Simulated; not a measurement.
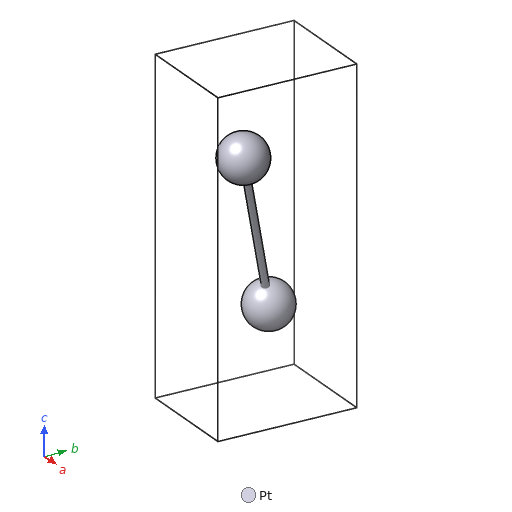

System: Pt, space group P6_3/mmc (No. 194). The picture shows the cell.

Starting cell:
```xyz
2
Lattice="2.7744 0.0000 0.0000 -1.3872 2.4027 0.0000 0.0000 0.0000 4.7388" Properties=species:S:1:pos:R:3 pbc="T T T"
Pt    1.3872    0.8009    3.5541
Pt    0.0000    1.6018    1.1847
```

Computed with an electronic-structure code: mode Grüneisen parameters, minus d ln(frequency) over d ln(volume), from cells at 0.98 and 1.02 times the rest volume with shape and atoms relaxed, modes matched by rank; plane waves with PAW datasets, Γ-centred k mesh. Level: PBE, no spin polarisation.

- wave cutoff: 420 eV
- k mesh: 18×18×10
- occupations: Fermi–Dirac
- smearing width: 0.15 eV
- phonon method: linear response
- q mesh: 1×1×1

Predict the mode Grüneisen parameters against frequency.

They run from 3.12 to 7.07; none is negative, so every mode shown stiffens under compression.

```
     at  frequency (cm⁻¹)     γ
(0 0 0)              32.0  7.07
(0 0 0)              32.0  7.07
(0 0 0)             167.5  3.12
```

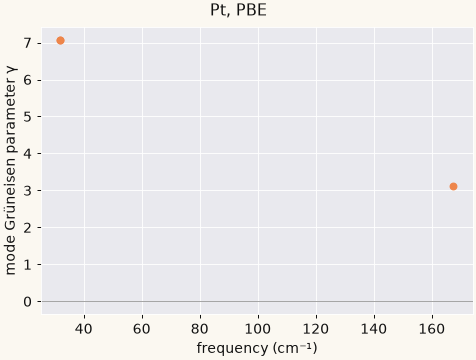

Note: metal sensitive to the k mesh.

Wall time of the runs: PBE fixed-volume relaxation (2 runs, 2 atoms), 25 to 29 s each; PBE cell relaxation (2 atoms), 35 s; PBE phonon run (3 runs), 90 to 98 s each. They ran on one thread of Arm Neoverse V1. This isn't a like-for-like benchmark. The hosts were shared, so the times are rough. The program was a development build.
